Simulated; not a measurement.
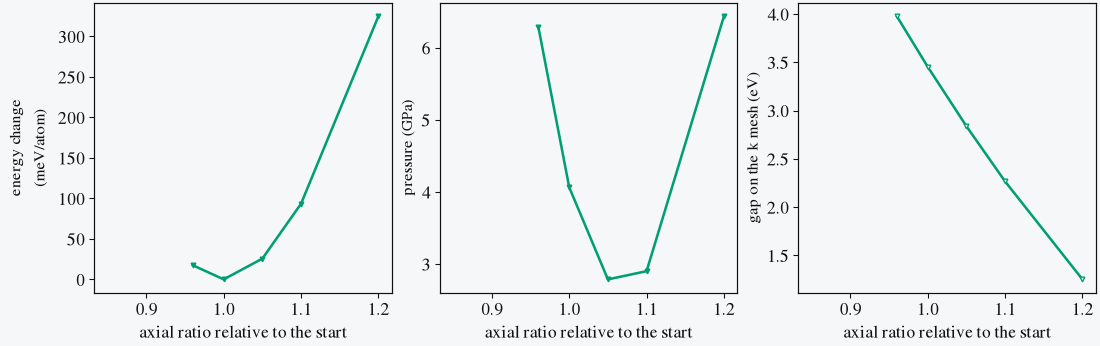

The plot gives the computed energy change, pressure and gap on the k mesh against relative axial ratio for SnF₄, space group I4/mmm (No. 139).

Starting cell:
```yaml
crystal:
  lattice:
    - [-2.02500, 2.02500, 3.96500]
    - [2.02500, -2.02500, 3.96500]
    - [2.02500, 2.02500, -3.96500]
  atoms:
    - { symbol: Sn, position: [0.00000, 0.00000, 0.00000] }
    - { symbol: F, position: [0.23700, 0.23700, 0.00000] }
    - { symbol: F, position: [0.76300, 0.76300, 0.00000] }
    - { symbol: F, position: [0.50000, 0.00000, 0.50000] }
    - { symbol: F, position: [0.00000, 0.50000, 0.50000] }
```

Calculation: deformation of a crystal at fixed volume, lengths along the axis scaled against those across it, fractional coordinates fixed, by plane-wave density functional theory with PAW datasets, free energies less that of the undisturbed cell, pressure positive in compression; scalar-relativistic. Level: PBEsol, no spin polarisation.

wave cutoff 420 eV; k mesh 10×10×10; occupations Gaussian; smearing width 0.05 eV; k shift (0, 0, 0) (mesh steps); start as given; path tetragonal; axis direction (0, 0, 1) (Cartesian unit vector).

The points at relative axial ratio 0.85 and 0.92 are left out of the plot. What values does the calculation give there?

```json
{"axial ratio relative to the start": "0.85", "energy change (meV/atom)": "319", "pressure (GPa)": "20.0", "gap on the k mesh (eV)": "4.753"}
{"axial ratio relative to the start": "0.92", "energy change (meV/atom)": "77", "pressure (GPa)": "9.8", "gap on the k mesh (eV)": "4.426"}
```

Limits of the calculation: reference crystal is not relaxed; the atomic fractions, and in a volume scan the shape, are frozen while scaling, which makes layered, chain and framework solids too stiff.

Run times: 7 of the runs behind this (PBEsol single point; inputs of 5 atoms) needed 4.3 to 5.1 s of wall time each (median 4.5 s), on one thread (processor not recorded). Launch command: `dft run input.yaml --threads 1 --pin off --max-ram 1228MiB --backend cpu --events-out ev --progress --plain --runs-dir out`. The program was a development build.
